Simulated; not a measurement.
## What a change does: single-point calculation on Mo2C

System: Mo2C (P-3m1, 3 atoms in the cell).
Method of run 1: DFT PBE, scalar-relativistic, plane waves, PAW, no spin polarisation.

The structure was made by swapping elements on the sites of another compound; it need not be a known phase. Text and figures count atoms from 1; the logs count them from 0 in places.

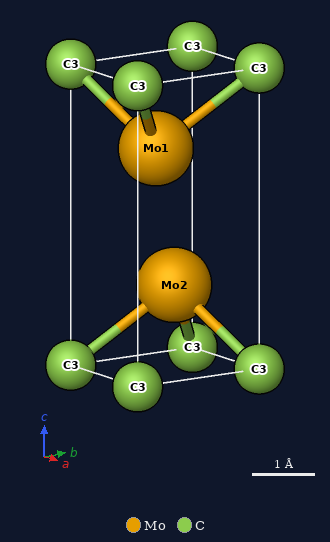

Fig. 1: The input geometry (ball-and-stick view of the cell of the calculation, seen slightly off an axis; atoms are numbered from 1 in the order of the input). Near neighbours in the crystal (not all of them lie inside the picture): Mo has 3 C at 2.17 Å; C has 6 Mo at 2.17 Å.

## The input, run 1
```yaml
crystal:
  lattice:
    - [3.0900190058, 0.0, 0.0]
    - [-1.5450095029, 2.6760349572, 0.0]
    - [0.0, 0.0, 4.9030150495]
  atoms:
    - { symbol: Mo, position: [0.6666666667, 0.3333333333, 0.74864809] }
    - { symbol: Mo, position: [0.3333333333, 0.6666666667, 0.25135191] }
    - { symbol: C, position: [0.0, 0.0, 0.0] }
basis:
  ecutwfc: 420
kpoints:
  mp_grid: { grid: [6, 6, 4] }
hamiltonian:
  xc: pbe
scf:
  occupations: { method: gaussian, width: 0.1 }
output:
  forces: true
  stress: true
  eigenvalues: true
```

Hardware: 1 thread of an x86-64 CPU, shared host.

## Output, shortened to warnings, some set-up lines, iterations and results (run 1)
```
Basis set: ecut = 420 eV, 773 PW (Γ), exchange–correlation on 48×48×72 points (8 copies of the dense FFT grid, shifted against one another)
Symmetry: 12 space group operations
k-points: 24 of 144
Initial density: superposition of atomic densities (neutral atoms: chi_scale 0, normalization atom), corrected by the library's trained network
[...]
SCF iter   1: F=—  HF=-10163.014537 eV  |F-HF|=—  |Δ(HF+E_count)|=         —  Δρ=5.60e-3  dr2=1.17e-2  ethr=1.77e-3  ⟨swp⟩=5.3  Hψ=2120  notcnv=0
SCF iter   2: F=—  HF=-10163.013472 eV  |F-HF|=—  |Δ(HF+E_count)|=   1.07e-3  Δρ=2.00e-3  dr2=1.14e-3  ethr=3.65e-5  ⟨swp⟩=1.9  Hψ=791  notcnv=0
SCF iter   3: F=—  HF=-10163.013631 eV  |F-HF|=—  |Δ(HF+E_count)|=   1.59e-4  Δρ=1.07e-3  dr2=3.69e-4  ethr=3.57e-6  ⟨swp⟩=2.0  Hψ=686  notcnv=0
SCF iter   4: F=—  HF=-10163.013662 eV  |F-HF|=—  |Δ(HF+E_count)|=   3.18e-5  Δρ=3.73e-4  dr2=3.49e-5  ethr=1.15e-6  ⟨swp⟩=2.0  Hψ=668  notcnv=0
SCF iter   5: F=—  HF=-10163.013673 eV  |F-HF|=—  |Δ(HF+E_count)|=   1.03e-5  Δρ=5.86e-5  dr2=5.07e-7  ethr=1.09e-7  ⟨swp⟩=2.1  Hψ=704  notcnv=0
SCF iter   6: F=-10163.013673 eV  HF=-10163.013673 eV  |F-HF|=8.54e-9  |Δ(HF+E_count)|=   4.54e-7  Δρ=1.13e-5  dr2=1.64e-8  ethr=3.13e-10  ⟨swp⟩=5.3  Hψ=2063  notcnv=0
SCF 1 converged in 6 iterations: F = -10163.013673 eV  dr2 = 1.64e-8
SCF converged after 6 iterations
Free energy (F): -10163.013673 eV
Harris-Foulkes:  -10163.013673 eV  (|F-HF|=8.54e-9)
Internal energy: -10163.009535 eV  (E = F + TS)
E sigma→0 (E₀):  -10163.011604 eV
Entropy (-TS):   -0.004138 eV (-1.379 meV/atom)
Fermi energy:    18.133779 eV
--- Per-component energies (eV) ---
  E_band       = -165.601586
  E_kinetic    = 962.462717
  E_local      = -1850.834757  (includes V_loc(G=0)·N_el)
  E_nonlocal   = 310.156348
  E_hartree    = 609.805833
  E_xc         = -412.942059
  E_vxc        = -514.824694  (∫ρ·V_xc dr)
  E_paw        = -6500.081641  (= ΣΔE_a)
  E_vpaw       = -292.171653  (= ΣTr[D̂ρ^β])
  E_aug_tail   = 0.000085  (compensation charges beyond the density's cutoff)
  E_ewald      = -3281.576062
  E_smearing   = -0.004138  (= −TS)
  E_closure    = -0.000000  (closes the sum)
  Σ components = -10163.013673   (vs F -10163.013673, Δ=0.00e0)
--- Forces (eV/Å), atoms counted from 1 ---
  atom   1  Mo     0.00000000    -0.00000000     0.84009982
  atom   2  Mo     0.00000000     0.00000000    -0.84009982
  atom   3  C      0.00000000     0.00000000     0.00000000
  max |Σ_I F_I| component: 2.22e-16 eV/Å
--- Stress (GPa, compression-positive) ---
      -15.083739      -0.000000       0.000000
        0.000000     -15.083739      -0.000000
        0.000000      -0.000000     -25.722582
  P = ⅓ Tr σ = -18.6300 GPa (-186.300 kbar)
```

Run 2 used a changed input.

## The two runs side by side

```csv
quantity,run 1,run 2
outcome,converged,converged
free energy per atom (eV),−3387.6712,−3387.6661
"energy per atom, smearing taken to zero (eV)",−3387.6705,−3387.6647
gap on the mesh (eV),0.00,0.00
pressure (GPa),−18.63,−18.60
largest force (eV/Å),0.840,0.732
SCF iterations,6,6
irreducible k-points,24,238
plane waves at Γ,773,773
wall time (shared host),0.63 s,4.2 s
```

Which change of the input explains these differences?

The change (lines with − go, lines with + come):
```diff
-  mp_grid: { grid: [6, 6, 4] }
+  mp_grid: { grid: [15, 15, 10] }
```

The free energy of run 2 is 5.1 meV per atom higher, which measures how much it depends on this numerical setting. The largest force goes from 0.840 to 0.732 eV/Å. The number of SCF iterations is the same. The irreducible k-points go from 24 to 238.

## Output, shortened to warnings, some set-up lines, iterations and results (run 2)
```
Basis set: ecut = 420 eV, 773 PW (Γ), exchange–correlation on 48×48×72 points (8 copies of the dense FFT grid, shifted against one another)
Symmetry: 12 space group operations
k-points: 238 of 2250
Initial density: superposition of atomic densities (neutral atoms: chi_scale 0, normalization atom), corrected by the library's trained network
[...]
SCF iter   1: F=—  HF=-10162.998200 eV  |F-HF|=—  |Δ(HF+E_count)|=         —  Δρ=4.96e-3  dr2=8.37e-3  ethr=1.77e-3  ⟨swp⟩=5.2  Hψ=20916  notcnv=0
SCF iter   2: F=—  HF=-10162.998000 eV  |F-HF|=—  |Δ(HF+E_count)|=   2.00e-4  Δρ=2.50e-3  dr2=1.62e-3  ethr=2.61e-5  ⟨swp⟩=1.4  Hψ=7011  notcnv=0
SCF iter   3: F=—  HF=-10162.998207 eV  |F-HF|=—  |Δ(HF+E_count)|=   2.07e-4  Δρ=5.15e-4  dr2=5.90e-5  ethr=5.07e-6  ⟨swp⟩=2.0  Hψ=5911  notcnv=0
SCF iter   4: F=—  HF=-10162.998226 eV  |F-HF|=—  |Δ(HF+E_count)|=   1.87e-5  Δρ=6.75e-5  dr2=1.28e-6  ethr=1.84e-7  ⟨swp⟩=2.5  Hψ=6671  notcnv=0
SCF iter   5: F=-10162.998226 eV  HF=-10162.998226 eV  |F-HF|=7.43e-9  |Δ(HF+E_count)|=   9.60e-8  Δρ=1.10e-5  dr2=3.85e-8  ethr=4.00e-9  ⟨swp⟩=2.1  Hψ=6752  notcnv=0
SCF iter   6: F=-10162.998226 eV  HF=-10162.998226 eV  |F-HF|=1.32e-9  |Δ(HF+E_count)|=   3.78e-9  Δρ=2.61e-6  dr2=3.42e-9  ethr=1.20e-10  ⟨swp⟩=2.5  Hψ=16396  notcnv=0
SCF 1 converged in 6 iterations: F = -10162.998226 eV  dr2 = 3.42e-9
SCF converged after 6 iterations
Free energy (F): -10162.998226 eV
Harris-Foulkes:  -10162.998226 eV  (|F-HF|=1.32e-9)
Internal energy: -10162.990010 eV  (E = F + TS)
E sigma→0 (E₀):  -10162.994118 eV
Entropy (-TS):   -0.008216 eV (-2.739 meV/atom)
Fermi energy:    18.114669 eV
--- Per-component energies (eV) ---
  E_band       = -165.695033
  E_kinetic    = 962.454819
  E_local      = -1850.686301  (includes V_loc(G=0)·N_el)
  E_nonlocal   = 310.141287
  E_hartree    = 609.687196
  E_xc         = -412.935839
  E_vxc        = -514.816039  (∫ρ·V_xc dr)
  E_paw        = -6500.075195  (= ΣΔE_a)
  E_vpaw       = -292.163237  (= ΣTr[D̂ρ^β])
  E_aug_tail   = 0.000085  (compensation charges beyond the density's cutoff)
  E_ewald      = -3281.576062
  E_smearing   = -0.008216  (= −TS)
  E_closure    = -0.000000  (closes the sum)
  Σ components = -10162.998226   (vs F -10162.998226, Δ=0.00e0)
--- Forces (eV/Å), atoms counted from 1 ---
  atom   1  Mo     0.00000000    -0.00000000     0.73226609
  atom   2  Mo     0.00000000     0.00000000    -0.73226609
  atom   3  C      0.00000000    -0.00000000     0.00000000
  max |Σ_I F_I| component: 3.94e-31 eV/Å
--- Stress (GPa, compression-positive) ---
      -15.465980       0.000000       0.000000
        0.000000     -15.465980      -0.000000
        0.000000      -0.000000     -24.875270
  P = ⅓ Tr σ = -18.6024 GPa (-186.024 kbar)
```

For both runs: The cell is under a tension of 18.6 GPa at this level, so it is not at its volume of zero pressure.
